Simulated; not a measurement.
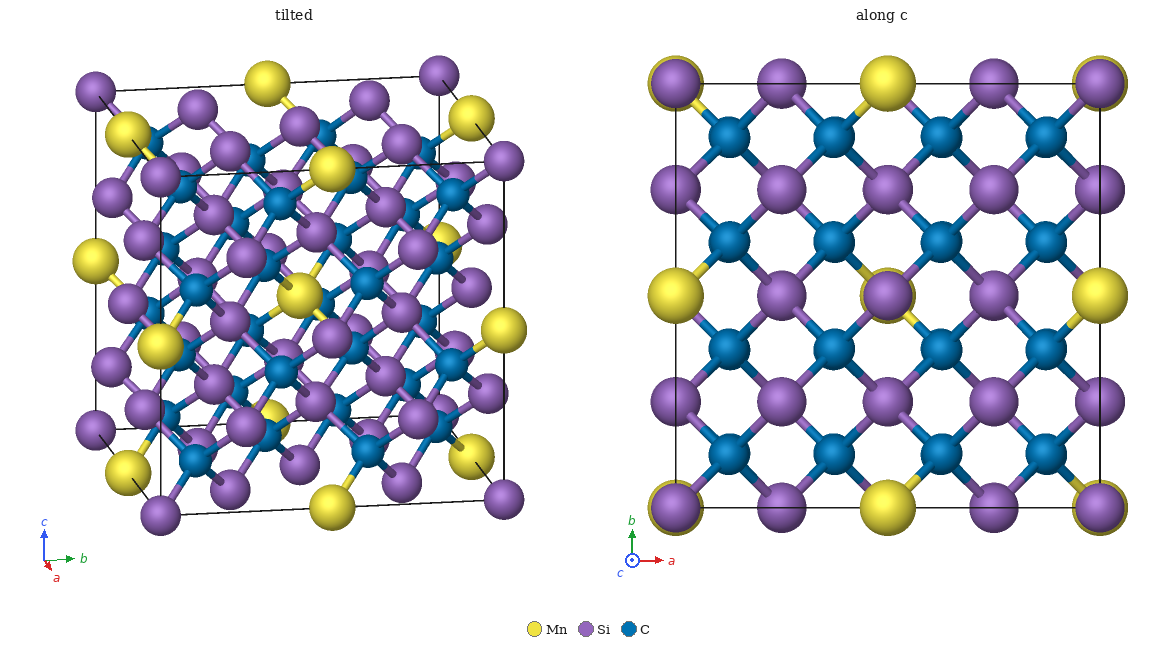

Ball-and-stick drawing of the structure, looking slightly off an axis and along the c axis. The conventional unit cell is outlined; an atom on or near a face, edge or corner is repeated at each equivalent position.

Lattice parameters: a = 8.76 Å, b = 8.76 Å, c = 8.76 Å, α = 90.00°, β = 90.00°, γ = 90.00°.

The composition is MnSi₇C₈.

Question: Give the crystal system and centring.

Answer: Face-centred cubic.

Question: What is the coordination of Si?

Answer: Four C in a tetrahedral arrangement at about 1.9 Å.

Question: Describe the environment of the Mn atoms.

Answer: Four C in a tetrahedral arrangement at about 1.9 Å.

Question: Is the bonded network molecular, chain-like, layered or three-dimensional?

Answer: The bonds build a three-dimensional framework.

The structure was taken from a structure listed in the Materials Project, repeated into a supercell with a point defect put in. The atoms were relaxed in a fixed cell with DFT PBE, scalar-relativistic, plane waves, PAW.

Run time: the PBE relaxation behind this (16 atoms in its input) took 8.7 s (wall time) on 4 threads of Arm Neoverse V2, with a peak memory of 0.6 GiB. Command: `dft run input.yaml --threads 4 --pin off --max-ram 8192MiB --backend cpu --events-out ev --progress --plain --runs-dir out`. The host was shared, and the program was a development build.
